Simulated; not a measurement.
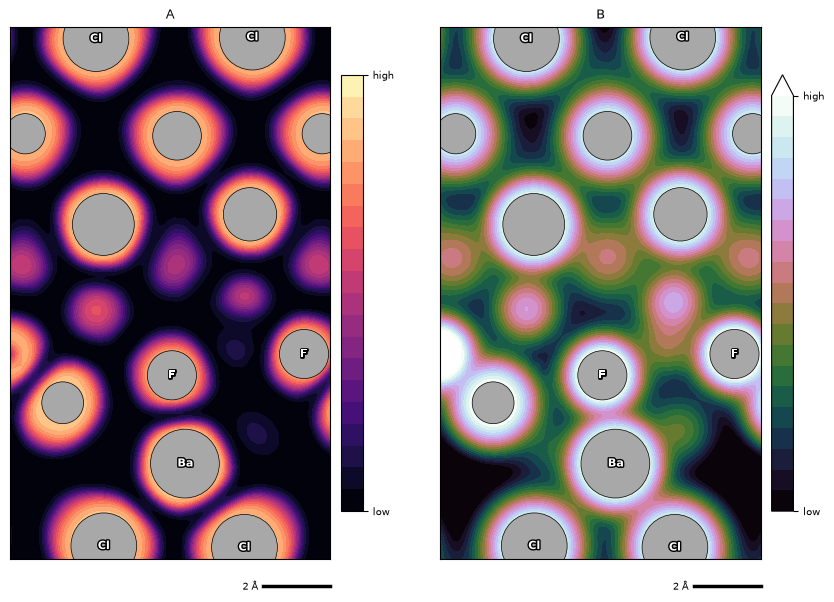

Ba7Cl8F8 (cell charge −2, with a compensating background) (cell with a defect): 2 fields on the (101) plane of the calculation cell, with unlabelled colour scales. Grey discs cover the atomic cores.

The calculation used DFT PBE, scalar-relativistic, plane waves, PAW.

```
CELL_PARAMETERS angstrom
0.00000 8.86313 0.00000
-8.86313 0.00000 0.00000
4.43157 -4.43157 7.32558
ATOMIC_POSITIONS crystal
Ba 0.14304 0.34469 0.21298
Ba 0.59469 0.89304 0.21298
Ba 0.09729 0.84729 0.20576
Ba 0.65531 0.85696 0.78702
Ba 0.15271 0.90271 0.79424
Ba 0.62500 0.37500 0.00000
Ba 0.10696 0.40531 0.78702
Cl 0.82884 0.57884 0.63188
Cl 0.30553 0.57900 0.63805
Cl 0.82900 0.05553 0.63805
Cl 0.32275 0.07275 0.64795
Cl 0.42116 0.17116 0.36812
Cl 0.94447 0.17100 0.36195
Cl 0.42100 0.69447 0.36195
Cl 0.92725 0.67725 0.35205
F 0.50289 0.99861 0.98268
F 0.01638 0.98362 0.00000
F 0.43755 0.56245 0.00000
F 0.00139 0.49711 0.01732
F 0.74711 0.75139 0.01732
F 0.23362 0.76638 0.00000
F 0.81245 0.18755 0.00000
F 0.24861 0.25289 0.98268
```

Question: The panels show electron localisation function and valence pseudo-density in some order. Assign them.

Answer: Panel A: electron localisation function. Panel B: valence pseudo-density.

Time and hardware: the PBE relaxation behind this (23 atoms in its input) needed 5.7 min of wall time on 4 threads (processor not recorded). Command: `dft run input.yaml --threads 4 --pin off --max-ram 9216MiB --backend cpu --events-out ev --progress --plain --runs-dir out`. The program was a development build.
